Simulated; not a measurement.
Consider SrCd2Sb2.

Space group P-3m1; the calculation finds a residual pressure of about −2 GPa at this fixed cell. No gap opens at this level; semilocal functionals can close small gaps.

Input

```
crystal:
  lattice:
    - [4.709, 0.0, 0.0]
    - [-2.3545, 4.0781136264, 0.0]
    - [0.0, 0.0, 7.822]
  atoms:
    - { symbol: Sr, position: [0.0, 0.0, 0.0] }
    - { symbol: Cd, position: [0.3333333333, 0.6666666667, 0.6308] }
    - { symbol: Cd, position: [0.6666666667, 0.3333333333, 0.3692] }
    - { symbol: Sb, position: [0.3333333333, 0.6666666667, 0.2508] }
    - { symbol: Sb, position: [0.6666666667, 0.3333333333, 0.7492] }
basis:
  ecutwfc: 420
  fft_grid_basis: typed
kpoints:
  mp_grid: { grid: [9, 9, 6] }
hamiltonian:
  xc: lda
  pseudopotentials: { kind: paw }
scf:
  occupations: { method: gaussian, width: 0.05 }
output:
  forces: true
  stress: true
  eigenvalues: true
  bader: true
  write_density: true
  volumetric_format: npy
  elf: true
```

Run with:

```sh
dft run input.yaml --threads 2 --pin off --max-ram 4096MiB --backend cpu --events-out ev --progress --plain --runs-dir out
```

The picture shows the conventional cell (a = 4.71 Å, b = 4.71 Å, c = 7.82 Å, α = 90.00°, β = 90.00°, γ = 120.00°).

The calculation used DFT LDA, scalar-relativistic, plane waves, PAW.

How does the converged density differ from a superposition of free atoms?

Answer. Cd–Sb (2.87 Å): Δρ is +0.05 e/Å³ at the midpoint. Sb–Sr (3.35 Å): Δρ is +0.017 e/Å³ at the midpoint. Cd–Cd (3.40 Å): Δρ is +0.006 e/Å³ at the midpoint. Over the whole cell, outside the masked cores, the largest gain, 0.05 e/Å³, lies 1.2 Å from an antimony nucleus and 1.7 Å from a cadmium one, and the largest loss lies at the edge of the masked core of Cd. The rearranged charge, half the integral of |Δρ|, is about 0.19 e an atom. Bader charges: Sr +1.32, Cd +0.20 and Sb −0.86 e.

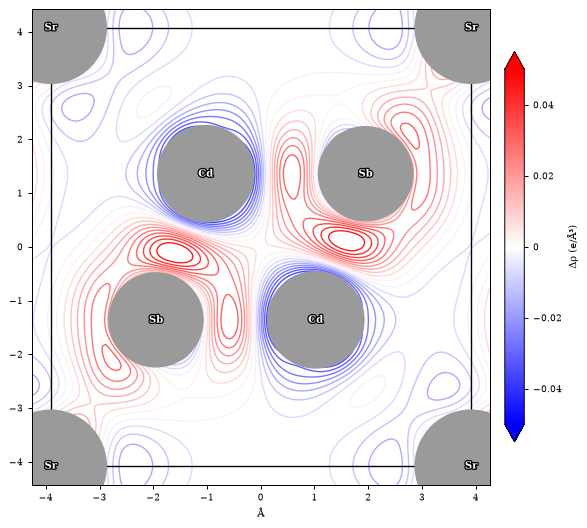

Computed deformation density: a map on the (110) plane of the conventional cell, with grey discs over the atomic cores.

Cores are masked to 1.0 Å (Sr), 0.9 Å (Cd) and 0.9 Å (Sb).

Core electrons are frozen (PAW), so the fields are smoothed inside the atomic spheres.

Cost of the run: 33 s on 2 threads of Arm Neoverse V1 (shared host), peak memory 0.59 GiB.
